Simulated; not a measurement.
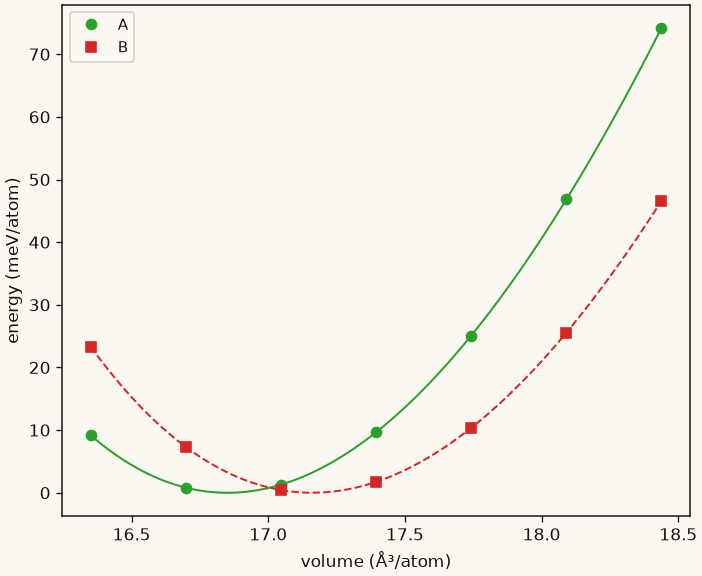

The figure compares two calculations of the energy against volume, each curve from its own zero. The first is for NbAs, space group I4_1md (No. 109).

The cell holds 4 atoms.

Calculation: all-electron LAPW DFT, no spin polarisation; energies at scaled volumes of the given cell, shape and fractions fixed, counted from the fit's minimum, third-order Birch-Murnaghan fit. Level: PBEsol.

- k mesh: 11×11×11
- occupations: Fermi–Dirac
- smearing width: 0.05 eV
- potentials: all electron LAPW, scalar relativistic
- program settings: basis error eV/atom 0.002

In the second, the level changes from PBEsol to LDA.

Q: Which of A and B is the second calculation, and what did the change do?

A: A. The equilibrium volume falls from 17.16 to 16.85 Å³/atom (−1.8 %) and the bulk modulus rises from 179 to 187 GPa (+4.5 %).

For both, limits of the calculation: shape and atomic fractions are frozen while scaling, which makes layered, chain and framework solids too stiff.

V0 and the bulk modulus come from third-order Birch–Murnaghan fits.

Wall times with 4 atoms in the input: PBEsol equation of state, 16 min; LDA equation of state, 17 min. They ran on 2 threads of AMD EPYC 7R43 (Zen 3). Each time covers all that its run computed. The hosts were shared with other jobs. The program was a development build.
